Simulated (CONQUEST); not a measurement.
# HfBe$_{2}$: 7 runs along one coordinate

System: HfBe$_{2}$ (P6/mmm, 6 atoms in the cell).
Method: Kohn-Sham DFT of a periodic cell, PBEsol, PseudoDojo NC PBEsol, no spin polarisation (CONQUEST 1.3).

The 7 runs differ only in the geometry, by an even scaling of the cell at fixed fractional positions. The structure derives from a Materials Project entry.

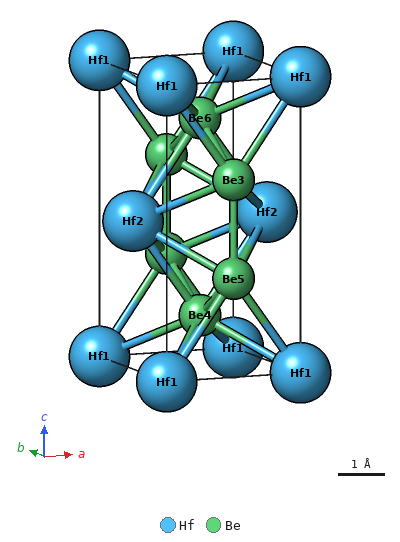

Figure 1. The structure of run 4 (ball-and-stick view of the cell of the calculation, seen slightly off an axis; atoms are numbered from 1 in the order of the input). An atom can appear more than once, as a periodic image.

**Input of run 4**
```
IO.Title HfBe2
IO.Coordinates coords.dat
IO.FractionalAtomicCoords T
IO.Iprint 2
IO.Iprint_init 1
General.NumberOfSpecies 2
General.PseudopotentialType hamann
AtomMove.TypeOfRun static
AtomMove.FullStress T
Grid.PointsAlongX 32
Grid.PointsAlongY 36
Grid.PointsAlongZ 64
DM.SolutionMethod diagon
Diag.MPMesh T
Diag.GammaCentred T
Diag.MPMeshX 8
Diag.MPMeshY 7
Diag.MPMeshZ 4
Diag.kT 0.00183747
minE.SCTolerance 1e-6
SC.MaxIters 100
IO.AtomChargeOutput T
%block ChemicalSpeciesLabel
1 178.490 Hf
2 9.010 Be
%endblock
```

Command:
```bash
OMP_NUM_THREADS=1 Conquest
```

Lattice vectors (Å) and fractional positions of run 4:
```
   3.169958    0.000000    0.000000
   0.000000    3.779501    0.000000
   0.000000    0.000000    6.546288
Hf  0.000000  0.000000  0.000000
Hf  0.000000  0.500000  0.500000
Be  0.500000  0.000000  0.666667
Be  0.500000  0.500000  0.166667
Be  0.500000  0.000000  0.333333
Be  0.500000  0.500000  0.833333
```

Run 6 has the same physical settings and fractional positions; its lattice vectors (Å) are:
```
   3.211673    0.000000    0.000000
   0.000000    3.829237    0.000000
   0.000000    0.000000    6.632434
```

**Results, with one run withheld**

| run | volume per atom (Å³) | free energy per atom, from the lowest run given (meV) | pressure (GPa) |
| --- | --- | --- | --- |
| 1 | 12.287 | 14.47 | 7.53 |
| 2 | 12.549 | 4.65 | 4.35 |
| 3 | 12.810 | 0.00 | 1.42 |
| 4 | 13.072 | 0.01 | −1.37 |
| 5 | 13.333 | 4.05 | −3.54 |
| 6 | 13.595 | ? | ? |
| 7 | 13.856 | 22.83 | −7.93 |

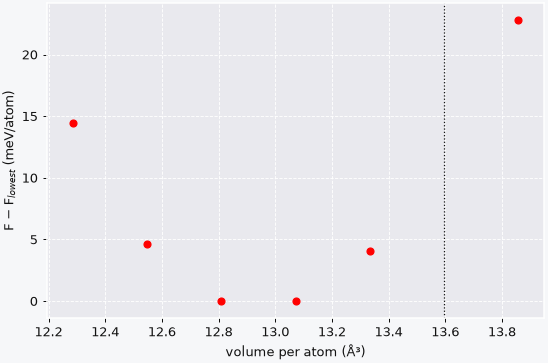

Figure 2. Free energy per atom of the runs given; the dotted line marks run 6.

What should run 6 give?

A cubic polynomial in V^(−2/3) (the Birch–Murnaghan form), fitted to the 6 runs given, misses them by at most 0.02 meV per atom. With x = V^(−2/3) − 0.18117 Å⁻², it reads F = −0.52161 − 179.3 x + 3.6343e+05 x² + 6.5369e+05 x³ (meV per atom). At run 6 it gives 11.83 meV per atom, and the run itself gives 11.67. The slope of the fit gives a pressure −dF/dV of −5.79 GPa there, and the run prints −5.75 GPa. The fit has its minimum at 12.942 Å³ per atom, where V d²F/dV² gives 132 GPa. Cell shape and fractional positions are held, so this is the stiffness under even scaling; the relaxed bulk modulus wasn't computed.

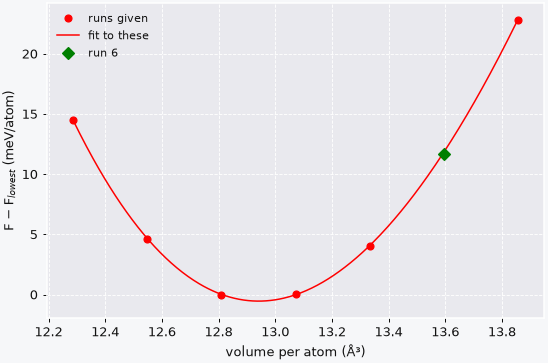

Figure 3. The fit and the withheld run.

**Some lines of the output (run 6)**
```
[...]
          DFT Total Energy                 :      -168.274905989779995 Ha
          Free Energy (E-TS)               :      -168.282301401937303 Ha
          DFT Total Energy                 :      -168.280974048186039 Ha
          Free Energy (E-TS)               :      -168.282037113163540 Ha
          DFT Total Energy                 :      -168.281069397638646 Ha
          Free Energy (E-TS)               :      -168.282013357591723 Ha
          DFT Total Energy                 :      -168.281103043011200 Ha
          Free Energy (E-TS)               :      -168.282011370261728 Ha
          DFT Total Energy                 :      -168.281103065740581 Ha
          Free Energy (E-TS)               :      -168.282011979920156 Ha
          DFT Total Energy                 :      -168.281103858104473 Ha
      | Free Energy as E-TS      =      -168.282011979920156 Ha
      |* DFT total energy        =      -168.281103858104473 Ha
    force: Average pressure:     -5.74739229 GPa
```

Notes: Spin–orbit coupling is left out, which matters for Hf. With a small basis of atomic orbitals these values can differ much from converged plane-wave results.

Timing: 7 timed runs behind this (PBEsol equation of state) needed 2 to 3.3 min of wall time each (median 2.2 min), on one thread of AMD EPYC 7R43 (Zen 3). The hosts were shared with other jobs.
